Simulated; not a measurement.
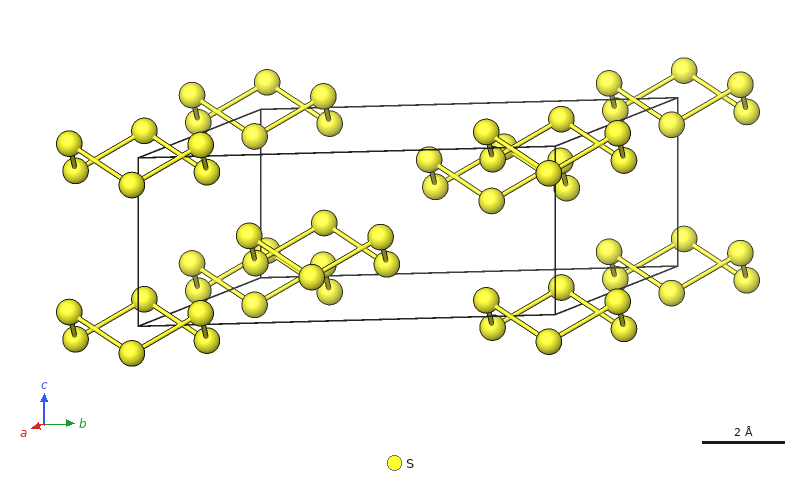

The crystal in a ball-and-stick representation, seen slightly off an axis. Atoms at the boundary of the conventional unit cell (the box) are drawn once for each face, edge or corner they touch. Finite groups of bonded atoms are drawn whole.

S, space group R-3 (No. 148), a = 10.569 Å, b = 10.569 Å, c = 4.181 Å, α = 90.00°, β = 90.00°, γ = 120.00°. The cell started as a structure as deposited in the Crystallography Open Database. Earlier steps of the study may have refined or changed the cell and positions. An electronic-structure calculation with the program was run on it.

This one geometry was computed with an electronic-structure code (DFT, plane waves, PAW) at three levels of theory: r2SCAN, PBE+D3(BJ) and LDA.

**Which level gives the highest pressure at this volume, and what does that say about its equilibrium volume?**

Highest: r2SCAN (0.4 GPa) and PBE+D3(BJ) (0.0 GPa), which points to the largest equilibrium volume. Lowest, with the smallest volume: LDA (-2.2 GPa). Levels within 0.5 GPa of each other can't be told apart.

**How does the band gap change with the level of theory?**

LDA: a gap of 1.73 eV, indirect; PBE+D3(BJ): a gap of 1.87 eV, indirect; r2SCAN: a gap of 2.17 eV, indirect.

**Collect the results in a table.**

| level | cutoff (eV) | k-mesh of the run's cell | gap (eV) | pressure (GPa) |
| --- | --- | --- | --- | --- |
| r2SCAN | 500 | 6×6×6 | 2.17 | 0.4 |
| PBE+D3(BJ) | 420 | 6×6×6 | 1.87 | 0.0 |
| LDA | 420 | 6×6×6 | 1.73 | -2.2 |

Gaps are taken on the k-mesh, the band path or extra points of each run.

Wall-clock times with 6 atoms in the input: LDA single point, 39 s on 2 threads of Arm Neoverse V2; r2SCAN single point, 56 s on 2 threads of Arm Neoverse V2; PBE+D3(BJ) single point, 96 s on one thread of AMD EPYC 9R45 (Zen 5). Launch command of the longest: `dft run input.yaml --threads 1 --pin off --max-ram 2560MiB --backend cpu --events-out ev --progress --plain --runs-dir out`. This isn't a like-for-like benchmark. The hosts were shared, and the program was a development build.
